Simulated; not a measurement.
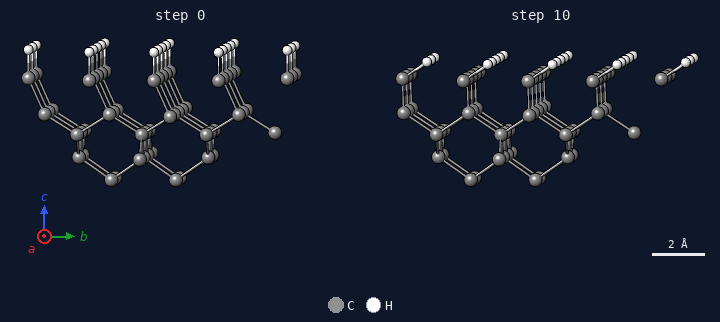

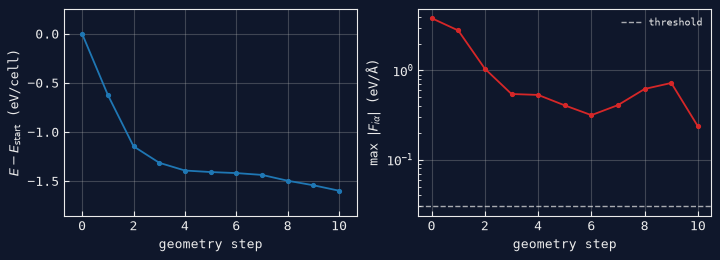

First and last geometry of a constrained relaxation of a slab of composition HC11 (cut from the Fd-3m phase), with the history of the run. A ball-and-stick model of the atoms within 5.8 Å of the atom that moves most (axes of the 3 × 3 repeat of the cell, outlined in the plane, without the vacuum), seen from a free direction.

Case: CH put at a bridge C-C site. The slab is the (1 0 0) face of C with CH on it. 5 atoms are held fixed.

Computed with an electronic-structure code, DFT PBEsol, scalar-relativistic, plane waves, PAW.

Input
```yaml
crystal:
  lattice:
    - [2.5129226041, 0.0, 0.0]
    - [0.0, 2.5129226041, 0.0]
    - [0.0, 0.0, 28.0960707628]
  atoms:
    - { symbol: C, position: [0.0, 0.5, 0.3025334066] }
    - { symbol: C, position: [0.0, 0.0, 0.3341553481] }
    - { symbol: C, position: [0.5, 0.0, 0.3657772896] }
    - { symbol: C, position: [0.5, 0.5, 0.3973992312] }
    - { symbol: C, position: [0.0, 0.5, 0.4290211728] }
    - { symbol: C, position: [0.0, 0.0, 0.4605893679] }
    - { symbol: C, position: [0.5, 0.0, 0.4923580804] }
    - { symbol: C, position: [0.5, 0.5, 0.5235621663] }
    - { symbol: C, position: [0.0, 0.5, 0.5564206527] }
    - { symbol: C, position: [0.0, 0.0, 0.5842982129] }
    - { symbol: C, position: [0.0, 0.75, 0.6341272445], spin: 1.0 }
    - { symbol: H, position: [0.0, 0.75, 0.6732786266] }
basis:
  ecutwfc: 420
kpoints:
  mp_grid: { grid: [11, 11, 1] }
hamiltonian:
  xc: pbesol
scf:
  occupations: { method: gaussian, width: 0.05 }
output:
  forces: true
  eigenvalues: true
  populations: true
magnetization:
  spin_polarized: true
relax:
  adjacent_minimum: "off"
  f_tol: 0.03
  max_steps: 70
  constraints: [{ sites: [0, 1, 2, 3, 4] }]
efield:
  axis: 3
  dipole_correction: true
  ramp_width: 0.04
```

Command:
```bash
dft run input.yaml --threads 1 --pin off --max-ram 2560MiB --backend cpu --events-out ev --progress --plain --runs-dir out
```

### Did the run converge, and what did it change?

The run was cut off at its time limit before the relaxation converged, so the last structure is only a point on the way. The atom that moves furthest is H12 (1.57 Å at 72° to the normal (−c side)). By element the largest moves are H 1.57 Å, C 0.55 Å. The cell stays as it was. Near-neighbour distances that change, for instance: C10–C11 1.534 → 1.334 Å, C11–H12 1.100 → 1.145 Å, C9–C10 1.481 → 1.513 Å, C7–C8 1.532 → 1.538 Å. Bond angles that change, for instance: C10–C11–H12 155.8° → 122.3°, C9–C10–C11 97.8° → 121.7°, C9–C10–C11 146.1° → 125.5°. The energy falls by 1.598 eV per cell of the calculation in 10 geometry steps. Largest force component left free by the constraints: 3.8 eV/Å at the start, 0.24 eV/Å at the end. The program noted that the starting moments weren't kept. The run took 20 min on 1 thread of Intel(R) Xeon(R) Platinum 8259CL CPU @ 2.50GHz (Skylake/Cascade Lake) (shared host), peak memory 0.65 GiB.

Limits of the set-up: the periodic images lie only 2.5 Å apart, so the values are limited by the cell's size.
